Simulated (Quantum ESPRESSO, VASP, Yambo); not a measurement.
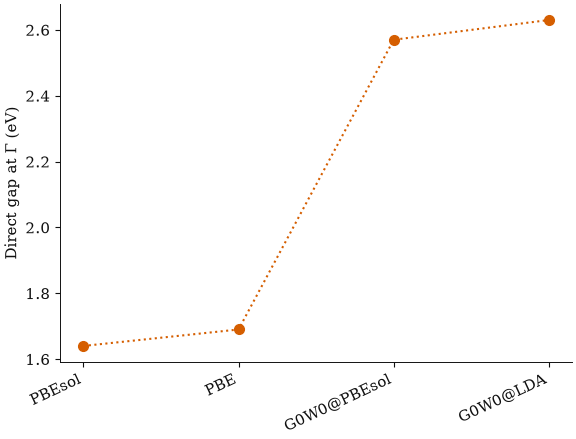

Direct gap at Γ, by several methods on one cell of WO3, space group Pm-3m, 4 atoms in the cell; cubic a = 3.806 Å. All runs are without spin-orbit coupling and carry no moments. The cell is at 5 GPa in PBE. The smallest gap is indirect or lies off these points.

Q: How do the methods rank at Γ?

A: From low to high: PBEsol 1.64, PBE 1.69, G0W0@PBEsol 2.57, G0W0@LDA 2.63 eV. Too close to rank are PBEsol against PBE (different programs, potentials, meshes and cutoffs) and G0W0@PBEsol against G0W0@LDA (different potentials).

| method | program | Γ (eV) |
| --- | --- | --- |
| PBEsol | Quantum ESPRESSO | 1.64 |
| PBE | VASP | 1.69 |
| G0W0@PBEsol | Yambo | 2.57 |
| G0W0@LDA | Yambo | 2.63 |

Settings. PBEsol: PseudoDojo 0.4.1 SR PBEsol standard, 8×8×8 k mesh, 1143 eV cutoff, fixed occupations (Quantum ESPRESSO). PBE: VASP PAW PBE potentials, release 64 (W_sv, O), 7×7×7 k mesh, 520 eV cutoff, Gaussian smearing of 0.02 eV (VASP). G0W0@PBEsol: PBEsol, PseudoDojo 0.4.1 SR PBEsol standard, 4×4×4 k mesh, 1143 eV cutoff, fixed occupations (Yambo 5.3.0), G0W0 with frequency dependence of W plasmon pole, bands in the response 136, bands in the self-energy 136, cutoff of the response matrix 12 Ry and cutoff of exchange and Vxc 84 Ry. G0W0@LDA: LDA, PseudoDojo 0.4.1 SR LDA standard, 4×4×4 k mesh, 1143 eV cutoff, fixed occupations (Yambo), G0W0 with frequency dependence of W plasmon pole, bands in the response 136, bands in the self-energy 136, cutoff of the response matrix 12 Ry and cutoff of exchange and Vxc 84 Ry.

These are four of the 8 methods that were run on this cell. The runs come from different programs and meshes, which adds differences of its own. Spin-orbit coupling is left out, which matters for W. The usual form of WO3 is monoclinic. LDA, GGA and most meta-GGA functionals understate gaps. G0W0@PBEsol and G0W0@LDA: the k mesh is thin for GW. Over all k points computed the smallest gap is 0.59 eV in PBEsol, 0.69 eV in PBE, 1.41 eV in G0W0@PBEsol and 1.48 eV in G0W0@LDA, and a mesh with an odd division can miss a smaller one. The GW values are at finite bands, cutoffs and mesh, short of the basis limit.

Wall time with 4 atoms in the input: PBEsol single point in Quantum ESPRESSO, 67 s on one thread, on Intel Xeon 6975P-C (Granite Rapids) or Intel Xeon Platinum 8259CL (Skylake/Cascade Lake). The hosts were shared with other jobs. The version of Quantum ESPRESSO was 7.5.
